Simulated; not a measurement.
# AgI: a jump into a vacancy on the I sites

The task, for AgI: estimate the barrier for vacancy migration on the I sites.

Method: DFT PBE+D3(BJ), scalar-relativistic, plane waves, PAW.

2 further runs of the same task are left out: 2 set aside as unsound or not needed.

## 1. The system as given

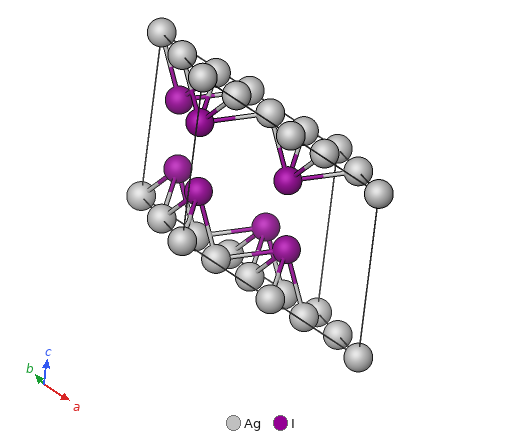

The starting structure, seen slightly off an axis (silver light grey, iodine purple). Atoms on the faces are drawn again on the opposite ones.

The input asks for a charge of +1 e on the cell.

As a file:

```xyz
15
Lattice="0.0000 8.7853 0.0000 -8.7853 0.0000 0.0000 4.3926 -4.3926 6.2377" Properties=species:S:1:pos:R:3 pbc="T T T"
Ag   -4.3926    0.0000    0.0000
Ag   -4.3926    4.3926    0.0000
Ag    0.0000    0.0000    0.0000
Ag    0.0000    4.3926    0.0000
Ag   -2.1963    2.1963    0.0000
Ag   -2.1963    6.5890    0.0000
Ag   -6.5890    2.1963    0.0000
Ag   -6.5890    6.5890    0.0000
I    -4.3926   -2.1963    4.3652
I     0.0000    2.1963    4.3652
I     0.0000   -2.1963    4.3652
I    -2.1963    0.0000    1.8724
I    -2.1963    4.3926    1.8724
I    -6.5890    0.0000    1.8724
I    -6.5890    4.3926    1.8724
```

It goes back to an entry of the Materials Project, which need not be the stable form.

It is built from the cell relaxed beforehand with the same method (30.09 Å³/atom).

## 2. The vacancy and the jump

The supercell lacks one I atom, at fractional position (0.600, 0.850, 0.700), and holds 15 atoms and a charge of +1 e on a uniform background. Atom 12 (I), 3.98 Å away, is to jump into the empty site. The cell is fixed.

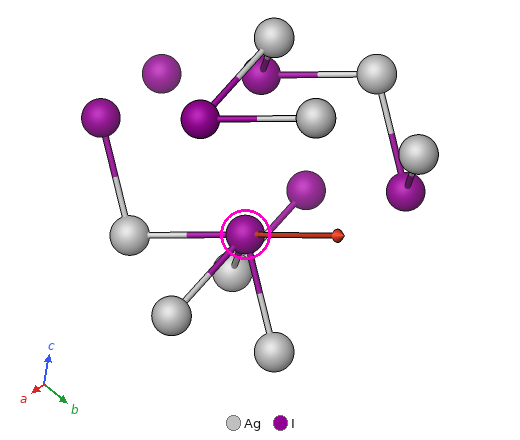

The start: atom 12 is ringed, and the arrow points to the vacancy. Each atom of the cell is drawn once, at one copy chosen for all pictures, so bonds across the cell's faces may be missing.

## 3. Relaxing around the vacancy

input.yaml reads:

```yaml
crystal:
  lattice:
    - [0.0, 8.7852722096, 0.0]
    - [-8.7852722096, 0.0, 0.0]
    - [4.3926361048, -4.3926361048, 6.2376515721]
  atoms:
    - { symbol: Ag, position: [0.0, 0.5, 0.0] }
    - { symbol: Ag, position: [0.5, 0.5, 0.0] }
    - { symbol: Ag, position: [0.0, 0.0, 0.0] }
    - { symbol: Ag, position: [0.5, 0.0, 0.0] }
    - { symbol: Ag, position: [0.25, 0.25, 0.0] }
    - { symbol: Ag, position: [0.75, 0.25, 0.0] }
    - { symbol: Ag, position: [0.25, 0.75, 0.0] }
    - { symbol: Ag, position: [0.75, 0.75, 0.0] }
    - { symbol: I, position: [0.0999102419, 0.8499102419, 0.6998204838] }
    - { symbol: I, position: [0.5999102419, 0.3499102419, 0.6998204838] }
    - { symbol: I, position: [0.0999102419, 0.3499102419, 0.6998204838] }
    - { symbol: I, position: [0.1500897581, 0.4000897581, 0.3001795162] }
    - { symbol: I, position: [0.6500897581, 0.4000897581, 0.3001795162] }
    - { symbol: I, position: [0.1500897581, 0.9000897581, 0.3001795162] }
    - { symbol: I, position: [0.6500897581, 0.9000897581, 0.3001795162] }
total_charge: 1
basis:
  ecutwfc: 420
kpoints:
  mp_grid: { grid: [4, 4, 4] }
hamiltonian:
  xc: pbe
  dispersion: d3bj
scf:
  occupations: { method: gaussian, width: 0.05 }
output:
  forces: true
  stress: true
  eigenvalues: true
  write_density: true
  write_potential: true
  elf: true
  volumetric_format: npy
relax:
  adjacent_minimum: "off"
  f_tol: 0.02
  max_steps: 50
```

On the command line:

```bash
$ dft run input.yaml --threads 4 --pin off --max-ram 9216MiB --backend cpu --events-out ev --progress --plain --runs-dir out
```

The program printed:

```text
Warning: output.stress: scf.convergence.dr2_threshold = 1e-7 eV (the SCF's general default) is looser than the 1.5e-9 eV advised for a printed stress (1e-10 eV for each atom of the cell: 15). What an SCF threshold leaves in a stress goes as its square root, and in the free energy as the threshold itself, and one threshold admits the most on a small cell: of the crystals measured, under no hybrid functional and no lock of the moments, on runs that ended without the residual-converged pass, on stresses that held no estimate of that error, the worst erred by over 100 MPa in a component at 1e-7 eV an atom and by under 5 at 1e-10. Every solve of this run answers to scf.convergence.dr2_threshold, and the tensor of one is reported: a single SCF on the reported geometry and on this run's grids (its basis.xc_grid and basis.ecutrho_ratio typed), with scf.convergence.dr2_threshold at 1.5e-9 eV or tighter, prints it and tightens no other solve. Else set scf.convergence.dr2_threshold to 1.5e-9 eV or tighter. The threshold is an SCF's pass mark: one that does not reach it within its budget of iterations ends unconverged, or closes short of it on a stop that the run arms, and scf.convergence.dr2_threshold's page says what that costs each kind of run
Warning: RAYON_NUM_THREADS=4 ignored (pool sized by the plan → 4); use --threads N
Engine: dft, aarch64-unknown-linux-gnu
Pseudopotentials: kind: paw
Pseudopotential: Ag, paw, valence charge 19, recommended cutoff 420 eV (normal), Ag.paw
Pseudopotential: I, paw, valence charge 17, recommended cutoff 420 eV (normal), I.paw
Functional definition: PBE
  parameter kappa = 0.804
  parameter beta = 0.06672455060314922
  exchange = pbe_x(kappa = kappa, mu = beta*pi^2/3)
  correlation = pbe_c(beta = beta)
Crystal: 15 atoms, lattice volume = 481.428 Å³
Basis set: ecut = 420 eV, 9393 PW (Γ), exchange–correlation on 120×120×120 points (8 copies of the dense FFT grid, shifted against one another)
Bands: 162, of which v1, the nominal top of the filled ones, is band 135 counted from 1 (134 counted from 0)
Symmetry: 8 space group operations
Space group: I4mm (ITA 107), of the structure as read, at distance tolerance 7.8e-5 Å
k-points: 13 of 64 (time reversal used)
Non-local potential: Ag, projectors of the file, l = 0: 3, l = 1: 2, l = 2: 2, l = 3: 1
Non-local potential: I, projectors of the file, l = 0: 2, l = 1: 2, l = 2: 2, l = 3: 2
PAW form: soft (Blöchl's): semilocal exchange-correlation on the pseudo side does not see the compensation charge
PAW one-centre angular grid: Ag, 590 points (default); XC on 64 Gauss nodes
PAW one-centre angular grid: I, 590 points (default); XC on 64 Gauss nodes
Initial density: superposition of atomic densities (neutral atoms scaled as one to the charged cell's electrons: chi_scale 0, normalization atom), corrected by the library's trained network
Initial wavefunctions: pseudopotential atomic-orbital guess
Functional: x = pbe(κ = 0.804, μ = 0.2195149727645171), c = pbe(β = 0.06672455060314922)
SCF iter   1: F=—  HF=-113330.499434 eV  |F-HF|=—  |Δ(HF+E_count)|=         —  Δρ=1.91e-2  dr2=2.47e0  ethr=1.77e-3  ⟨swp⟩=6.0  Hψ=8000  notcnv=0  defer=136
preconditioner: auto → Resta (q_TF=auto, 2.478 Å⁻¹)  ε∞=5.3  [insulator: Δε(μ)=0.493 eV  Ē_g=9.568 eV  σ=0.050 eV  W_gap=1.00  n_scr=136 (ndim 8)  ℏωp=19.7 eV  f_vac=0.176  D(μ)=0.00/eV (n_scr^D=0)  ε∞_Penn≈5.3]
SCF iter   2: F=—  HF=-113329.835572 eV  |F-HF|=—  |Δ(HF+E_count)|=   6.64e-1  Δρ=4.34e-3  dr2=2.86e-1  ethr=9.15e-4  ⟨swp⟩=2.2  Hψ=3269  notcnv=0  defer=263
SCF iter   3: F=—  HF=-113329.776667 eV  |F-HF|=—  |Δ(HF+E_count)|=   5.89e-2  Δρ=2.15e-3  dr2=9.35e-2  ethr=1.06e-4  ⟨swp⟩=2.0  Hψ=2180  notcnv=0  defer=263
SCF iter   4: F=—  HF=-113329.756118 eV  |F-HF|=—  |Δ(HF+E_count)|=   2.05e-2  Δρ=6.84e-4  dr2=6.61e-3  ethr=3.46e-5  ⟨swp⟩=2.0  Hψ=2815  notcnv=0  defer=263
SCF iter   5: F=—  HF=-113329.757553 eV  |F-HF|=—  |Δ(HF+E_count)|=   1.43e-3  Δρ=2.98e-4  dr2=1.38e-3  ethr=2.45e-6  ⟨swp⟩=2.0  Hψ=2872  notcnv=0  defer=263
SCF iter   6: F=—  HF=-113329.758477 eV  |F-HF|=—  |Δ(HF+E_count)|=   9.25e-4  Δρ=1.30e-4  dr2=1.72e-4  ethr=5.11e-7  ⟨swp⟩=2.1  Hψ=2715  notcnv=0  defer=263
SCF iter   7: F=—  HF=-113329.758775 eV  |F-HF|=—  |Δ(HF+E_count)|=   2.98e-4  Δρ=7.78e-5  dr2=4.23e-5  ethr=6.36e-8  ⟨swp⟩=2.8  Hψ=3663  notcnv=0  defer=263
SCF iter   8: F=—  HF=-113329.758830 eV  |F-HF|=—  |Δ(HF+E_count)|=   5.49e-5  Δρ=6.18e-5  dr2=1.81e-5  ethr=1.57e-8  ⟨swp⟩=2.1  Hψ=3496  notcnv=0  defer=263
SCF iter   9: F=-113329.758839 eV  HF=-113329.758837 eV  |F-HF|=2.21e-6  |Δ(HF+E_count)|=   6.96e-6  Δρ=1.06e-5  dr2=6.98e-7  ethr=3.70e-9  ⟨swp⟩=19.1  Hψ=21880  notcnv=0
SCF 1 converged in 9 iterations: F = -113329.758839 eV  dr2 = 6.98e-7
relax step   1: F+E_penalty+E_count = -113329.75883887 eV  Δ(F+E_penalty+E_count) = +0.000e0 eV  max|allowed force component| = 2.351e-1 eV/Å  Δτ_max = 0.0000 Å  (9 SCF iters, dr2 threshold 1.00e-5 eV, accepted)
[... from here on, the SCF cycles and remarks between the steps are left out ...]
relax step   2: F+E_penalty+E_count = -113329.90243448 eV  Δ(F+E_penalty+E_count) = -1.436e-1 eV  max|allowed force component| = 2.049e-1 eV/Å  Δτ_max = 0.1013 Å  (7 SCF iters, dr2 threshold 3.46e-6 eV, accepted)
relax step   3: F+E_penalty+E_count = -113330.05835062 eV  Δ(F+E_penalty+E_count) = -1.559e-1 eV  max|allowed force component| = 1.853e-1 eV/Å  Δτ_max = 0.1951 Å  (8 SCF iters, dr2 threshold 2.62e-6 eV, accepted)
relax step   4: F+E_penalty+E_count = -113330.17943385 eV  Δ(F+E_penalty+E_count) = -1.211e-1 eV  max|allowed force component| = 1.140e-1 eV/Å  Δτ_max = 0.1949 Å  (7 SCF iters, dr2 threshold 2.61e-5 eV, accepted)
relax step   5: F+E_penalty+E_count = -113330.23244554 eV  Δ(F+E_penalty+E_count) = -5.301e-2 eV  max|allowed force component| = 6.475e-2 eV/Å  Δτ_max = 0.1936 Å  (7 SCF iters, dr2 threshold 4.91e-6 eV, accepted)
relax step   6: F+E_penalty+E_count = -113330.24173020 eV  Δ(F+E_penalty+E_count) = -9.285e-3 eV  max|allowed force component| = 5.168e-2 eV/Å  Δτ_max = 0.0673 Å  (7 SCF iters, dr2 threshold 1.35e-6 eV, accepted)
relax step   7: F+E_penalty+E_count = -113330.24456503 eV  Δ(F+E_penalty+E_count) = -2.835e-3 eV  max|allowed force component| = 4.939e-2 eV/Å  Δτ_max = 0.0269 Å  (6 SCF iters, dr2 threshold 8.62e-7 eV, accepted)
relax step   8: F+E_penalty+E_count = -113330.24531328 eV  Δ(F+E_penalty+E_count) = -7.483e-4 eV  max|allowed force component| = 1.491e-2 eV/Å  Δτ_max = 0.0063 Å  (5 SCF iters, dr2 threshold 1.55e-6 eV, accepted)
relax step   9: F+E_penalty+E_count = -113330.24531339 eV  Δ(F+E_penalty+E_count) = -1.109e-7 eV  max|allowed force component| = 1.493e-2 eV/Å  Δτ_max = 0.0000 Å  (3 SCF iters, accepted)
WARN: The input density's exchange-correlation potential varies sharply where the density is thin. Do not read a vacuum level from v_tot or v_xc, or from such a field of the output density. On a cell that repeats whose density bears no net charge and no dipole along the vacuum's axis use v_es (v_loc + v_h of the components); under efield.dipole_correction with no amplitude use v_es + v_field, which holds any external_charges[].barrier, or the levels of the report's work_function block, which leave it out; under a non-zero efield.amplitude the vacuum is tilted and has no level; on a cell that repeats and bears such a dipole with no correction it is tilted too, and efield.dipole_correction with no amplitude gives each side of its ramp a level where efield: is served; in a cell that repeats whose density bears a net charge (total_charge, or a fill off its count) it is curved and has none; of a slab under crystal.periodic whose density bears no net charge use v_es, which has a level on each side, short of where the two are joined; of another it falls or rises all the way out and has none; of a slab beside external_charges read slab_vacuum_level instead, which it has where they leave it neutral. The grid or the basis barely resolves most such structure, and the values can differ between equally converged runs; as a rule a tighter scf.convergence.dr2_threshold does not remove it. Where the density itself ripples (under the LDA too) a higher basis.ecutwfc lessens it. The files hold the spikes' plane waves up to the density's cutoff. Files: v_tot and the like, and their columns of v_z.tsv (output.write_potential); v_xc and the like, and their columns of v_comp_z.tsv (output.write_potential_components); where files of the output density stand in their place, no point of their own thin density is over the threshold below, and this is of outcome.potential() and, of a run that writes arrays (npy), the arrays of these names. Measured: with its Gaussian average of σ = 0.25 Å subtracted twice, the exchange-correlation potential is over 0.1 eV at 513 of the grid points where the equally averaged density (valence and model cores) is under 1e-3 e/Å³, and 1.83 eV at the most among them, at an averaged density of 4.9e-4 e/Å³. See output.write_potential in the manual, Limitations
SCF converged after 3 iterations
Free energy (F): -113330.245313 eV
Harris-Foulkes:  -113330.245313 eV  (|F-HF|=7.36e-9)
Internal energy: -113330.245313 eV  (E = F + TS)
E sigma→0 (E₀):  -113330.245313 eV
Fermi energy:    8.060645 eV
--- Per-component energies (eV) ---
  E_band       = -5726.705925
  E_kinetic    = 5537.712305
  E_local      = -46855.709583  (includes V_loc(G=0)·N_el)
  E_nonlocal   = 16.224525
  E_hartree    = 22279.060786
  E_xc         = -2360.783478
  E_vxc        = -2759.739878  (∫ρ·V_xc dr)
  E_paw        = -64940.373150  (= ΣΔE_a)
  E_vpaw       = -6223.326635  (= ΣTr[D̂ρ^β])
  E_aug_tail   = 0.002509  (compensation charges beyond the density's cutoff)
  E_ewald      = -27001.139150
  E_disp       = -5.240078  (pairwise vdW)
  E_smearing   = -0.000000  (= −TS)
  E_closure    = 0.000000  (closes the sum)
  E_deformation_potential = 13.023640  (in the stress; not in F)
  Σ components = -113330.245313   (vs F -113330.245313, Δ=0.00e0)
--- Forces (eV/Å), atoms counted from 1 ---
  atom   1  Ag    -0.00000000    -0.00514373     0.00364753
  atom   2  Ag    -0.00000000     0.00514373     0.00364753
  atom   3  Ag    -0.00000000     0.00245149    -0.00400936
  atom   4  Ag    -0.00000000    -0.00245149    -0.00400936
  atom   5  Ag     0.00514373     0.00000000     0.00364753
  atom   6  Ag    -0.00245149     0.00000000    -0.00400936
  atom   7  Ag    -0.00514373     0.00000000     0.00364753
  atom   8  Ag     0.00245149     0.00000000    -0.00400936
  atom   9  I      0.00000000     0.00000000     0.00031505
  atom  10  I      0.00000000    -0.00000000     0.00031505
  atom  11  I      0.00000000     0.00000000    -0.01492618
  atom  12  I     -0.00162407     0.00162407     0.00393218
  atom  13  I     -0.00162407    -0.00162407     0.00393218
  atom  14  I      0.00162407     0.00162407     0.00393218
  atom  15  I      0.00162407    -0.00162407     0.00393218
  max |Σ_I F_I| component: 1.46e-5 eV/Å
--- Stress (GPa, compression-positive) ---
        1.157282       0.000000       0.000000
        0.000000       1.157282       0.000000
        0.000000       0.000000       0.212937
  P = ⅓ Tr σ = 0.8425 GPa (8.425 kbar)
--- Band table (eV; the first three rows and the last of 13) ---
  k-point 0: bands = ["-83.3992", "-83.3991", "-83.3979", "-83.3979", "-83.3812", "-83.3788", "-83.3788", "-83.3755", "-46.9674", "-46.9576", "-46.9576", "-46.9435", "-46.9338", "-46.9245", "-46.9183", "-46.9183", "-46.9159", "-46.9018", "-46.9018", "-46.8968", "-46.8912", "-46.8883", "-46.8881", "-46.8849", "-46.8849", "-46.8736", "-46.8736", "-46.8572", "-46.8529", "-46.8500", "-46.8500", "-46.8447", "-37.3870", "-37.3617", "-37.3617", "-37.3197", "-37.3196", "-37.3196", "-37.3194", "-37.3177", "-37.3176", "-37.3176", "-37.3175", "-37.3157", "-37.3157", "-37.2873", "-37.2873", "-37.2793", "-37.2792", "-37.2792", "-37.2778", "-37.2732", "-37.2731", "-37.2731", "-37.2730", "-37.2621", "-37.2617", "-37.2617", "-37.2614", "-37.2484", "-37.2483", "-37.2483", "-37.2482", "-37.1850", "-37.1850", "-37.1841", "-37.1841", "-5.4147", "-4.9714", "-4.9714", "-4.9322", "-4.9289", "-4.8199", "-4.7500", "2.2178", "2.3695", "2.5059", "2.5059", "2.8655", "2.8655", "2.8670", "2.9924", "3.0900", "3.1343", "3.2534", "3.2534", "3.2915", "3.3354", "3.3433", "3.3433", "3.5226", "3.6245", "3.6245", "3.6841", "3.6841", "3.7113", "3.8056", "3.8165", "3.8674", "3.9979", "4.0221", "4.0221", "4.1064", "4.1064", "4.1129", "4.1976", "4.2587", "4.2859", "4.2859", "4.4352", "4.4352", "4.5105", "4.6304", "4.6481", "4.8269", "4.8482", "4.8642", "4.8642", "5.0005", "5.4736", "5.4736", "5.7529", "5.7529", "5.7965", "5.8774", "6.1158", "6.1158", "6.6205", "6.6660", "6.8837", "6.8837", "6.9608", "6.9659", "7.5083", "7.5083", "8.6114", "9.7531", "9.9007", "9.9042", "10.0892", "10.0892", "10.7488", "10.7488", "11.0739", "11.4945", "12.0964", "12.9310", "12.9310", "13.3413", "13.7414", "13.7414", "13.9341", "13.9938", "14.4118", "14.7509", "14.7509", "15.1231", "15.2114", "15.6608", "15.6608", "15.9663", "16.0054"]
[... 3 lines left out ...]
--- Relaxed structure (9 steps of the walk, 9 accepted, 0 SCFs on fresh bases) ---
  F+E_penalty+E_count = -113330.24531339 eV   max|allowed force component| = 1.493e-2 eV/Å
  atoms:
    - { symbol: Ag, position: [-0.001383923547141775, 0.4811470754725686, -0.03770584905486289] }
    - { symbol: Ag, position: [0.46367807449227894, 0.4811470754725686, -0.0377058490548629] }
    - { symbol: Ag, position: [0.10261344986771204, 0.03155148910724231, 0.06310297821448461] }
    - { symbol: Ag, position: [0.4604895283467726, 0.03155148910724231, 0.06310297821448461] }
    - { symbol: Ag, position: [0.23114707547256855, 0.24861607645285824, -0.03770584905486289] }
    - { symbol: Ag, position: [0.7815514891072423, 0.35261344986771204, 0.06310297821448461] }
    - { symbol: Ag, position: [0.23114707547256855, 0.7136780744922788, -0.03770584905486289] }
    - { symbol: Ag, position: [0.7815514891072423, 0.7104895283467724, 0.06310297821448461] }
    - { symbol: I, position: [0.09212166776734576, 0.8421216677673456, 0.6842433355346915] }
    - { symbol: I, position: [0.5921216677673458, 0.34212166776734576, 0.6842433355346915] }
    - { symbol: I, position: [0.07331389116380621, 0.3233138911638062, 0.6466277823276124] }
    - { symbol: I, position: [0.1598082578244331, 0.4098082578244332, 0.29586913654112934] }
    - { symbol: I, position: [0.6360608787166964, 0.4098082578244332, 0.29586913654112934] }
    - { symbol: I, position: [0.1598082578244331, 0.8860608787166964, 0.29586913654112934] }
    - { symbol: I, position: [0.6360608787166964, 0.8860608787166964, 0.29586913654112934] }
```

Wall time 5.5 min (4 threads of Arm Neoverse V1, shared host); peak memory 2.1 GiB.

Step by step:

| step | energy from step 1 (eV/cell) | largest force component (eV/Å) |
| --- | --- | --- |
| 1 | 0.0000 | 0.2351 |
| 2 | -0.1436 | 0.2049 |
| 3 | -0.2995 | 0.1853 |
| 4 | -0.4206 | 0.1140 |
| 5 | -0.4736 | 0.0647 |
| 6 | -0.4829 | 0.0517 |
| 7 | -0.4857 | 0.0494 |
| 8 | -0.4865 | 0.0149 |
| 9 | -0.4865 | 0.0149 |

Step 1 is the start.

Axes a, b and c in the maps are those of this run's conventional cell (a, b, c = 8.785, 8.785, 12.475 Å).

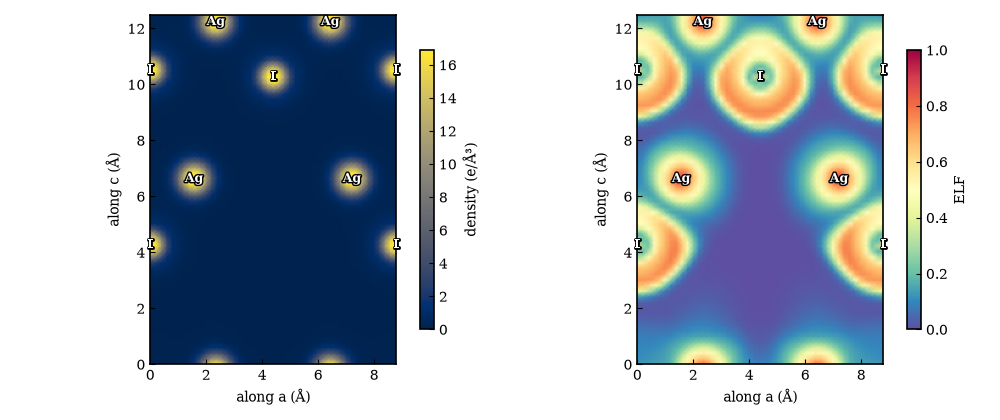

Density (left) and ELF (right) in a lattice plane of the grid's cell (edges 8.79 and 12.48 Å, at 0.250 of the third edge), which holds Ag and I. Only atoms in the plane are labelled; the density scale stops at 16.90 e/Å³. Both are smooth fields of the valence electrons: close to the nuclei they are not physical.

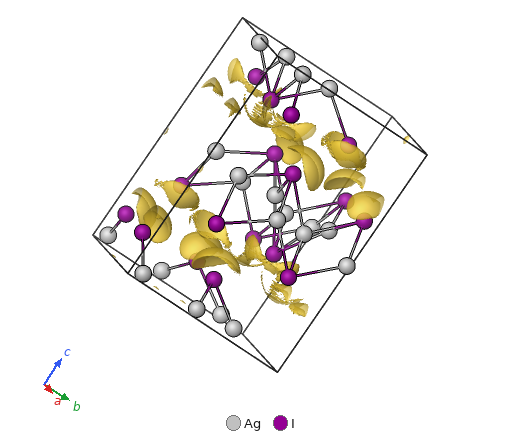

Surface of ELF = 0.75, drawn in one cell.

Outside the cores ELF peaks at 0.81 beside I, off the lines to its neighbours, 1.4 Å from I.

## 4. The atom set half-way, relaxed in that symmetry

Edit input.yaml of step 3 so:

```diff
@@ -17,3 +17,3 @@
     - { symbol: I, position: [0.0999102419, 0.3499102419, 0.6998204838] }
-    - { symbol: I, position: [0.1500897581, 0.4000897581, 0.3001795162] }
+    - { symbol: I, position: [0.375, 0.625, 0.5] }
     - { symbol: I, position: [0.6500897581, 0.4000897581, 0.3001795162] }
@@ -35,6 +35,2 @@
   eigenvalues: true
-  write_density: true
-  write_potential: true
-  elf: true
-  volumetric_format: npy
 relax:
@@ -42,2 +38,3 @@
   f_tol: 0.02
-  max_steps: 50
+  max_steps: 60
+  escape_saddle: false
```

On the command line:

```bash
$ dft run input.yaml --threads 4 --pin off --max-ram 9216MiB --backend cpu --events-out ev --progress --plain --runs-dir out
```

The program printed, cut to the lines that bear on the results:

```text
Warning: output.stress: scf.convergence.dr2_threshold = 1e-7 eV (the SCF's general default) is looser than the 1.5e-9 eV advised for a printed stress (1e-10 eV for each atom of the cell: 15). What an SCF threshold leaves in a stress goes as its square root, and in the free energy as the [...]
Warning: RAYON_NUM_THREADS=4 ignored (pool sized by the plan → 4); use --threads N
[...]
[... 3 set-up lines as earlier in the session ...]
[...]
    - { symbol: Ag, position: [0.6943155374210059, 0.7106994546874912, -0.079196715430219] }
    - { symbol: I, position: [0.06775967202266403, 0.9088566673541952, 0.713229069723275] }
    - { symbol: I, position: [0.6588566673541953, 0.31775967202266403, 0.713229069723275] }
    - { symbol: I, position: [0.13499766598821455, 0.38499766598821455, 0.7550858682029749] }
    - { symbol: I, position: [0.375, 0.625, 0.5] }
    - { symbol: I, position: [0.682240327977336, 0.34114333264580476, 0.28677093027672496] }
    - { symbol: I, position: [0.09114333264580465, 0.932240327977336, 0.28677093027672496] }
    - { symbol: I, position: [0.6150023340117854, 0.8650023340117854, 0.24491413179702495] }
```

Run time: 5.1 min. Hardware: 4 threads of Arm Neoverse V1, shared host; peak memory 2.5 GiB.

Step by step:

```
step  energy from step 1 (eV/cell)  largest force component (eV/Å)
   1                        0.0000                          0.4938
   2                       -0.3659                          0.2495
   3                       -0.5698                          0.2729
   4                       -0.7323                          0.1588
   5                       -0.7727                          0.0800
   6                       -0.7777                          0.0606
   7                       -0.7762                          0.0775
   8                       -0.7844                          0.0082
```

Step 1 is the start. Step 7 was tried and not accepted.

(Part 1 of 3 ends here.)
